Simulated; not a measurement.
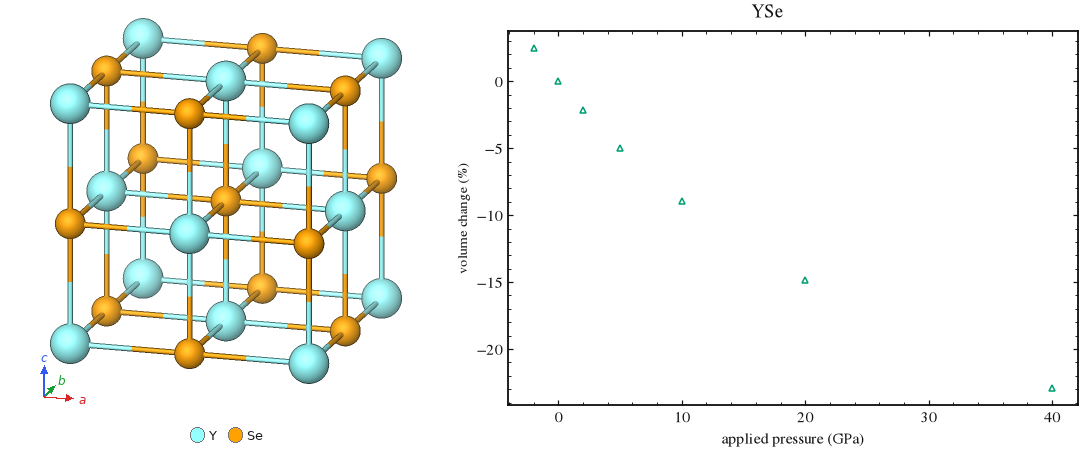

The plot gives the computed volume change against applied pressure for YSe, space group Fm-3m (No. 225). The conventional cell is drawn beside the plot.

Cell as given: a = 4.023 Å, b = 4.023 Å, c = 4.023 Å, α = 60.00°, β = 60.00°, γ = 60.00°; 2 atoms.

Computed with an electronic-structure code: volume, enthalpy and cell of a crystal along a series of hydrostatic pressures at zero temperature, keeping its symmetry; changes are against the given cell; the k mesh follows the cell and the gap; plane waves with PAW datasets, Γ-centred k mesh. Level: PBEsol, no spin polarisation.

```json
{"setting": "wave cutoff", "value": "420 eV"}
{"setting": "occupations", "value": "Gaussian"}
{"setting": "k mesh at zero pressure", "value": "12×12×12"}
{"setting": "smearing width at zero pressure", "value": "0.1 eV"}
```

How does the volume change vary with applied pressure?

Answer. It falls from 2.47 % at applied pressure −2 GPa to −22.94 % at 40 GPa.

Is there a gap?

Answer. No, the levels on the k mesh show a metal at every point.

Note: no spin polarisation, a magnetic state may lie lower; odd electron count without spin.

The computed values:

```json
{"applied pressure (GPa)": "-2", "volume change (%)": "2.47"}
{"applied pressure (GPa)": "0", "volume change (%)": "0.00"}
{"applied pressure (GPa)": "2", "volume change (%)": "-2.15"}
{"applied pressure (GPa)": "5", "volume change (%)": "-4.99"}
{"applied pressure (GPa)": "10", "volume change (%)": "-8.92"}
{"applied pressure (GPa)": "20", "volume change (%)": "-14.86"}
{"applied pressure (GPa)": "40", "volume change (%)": "-22.94"}
```

Timing: 7 timed runs behind this (inputs of 2 atoms) took 8.1 to 20 s of wall time each (median 9.1 s), on one thread of Arm Neoverse V1 (where recorded). Among them: PBEsol cell relaxation, 20 s. Launch command of the longest: `dft run input.yaml --threads 1 --pin off --max-ram 2560MiB --backend cpu --events-out ev --progress --plain --runs-dir out`. Some hosts were shared with other jobs. The program was a development build.
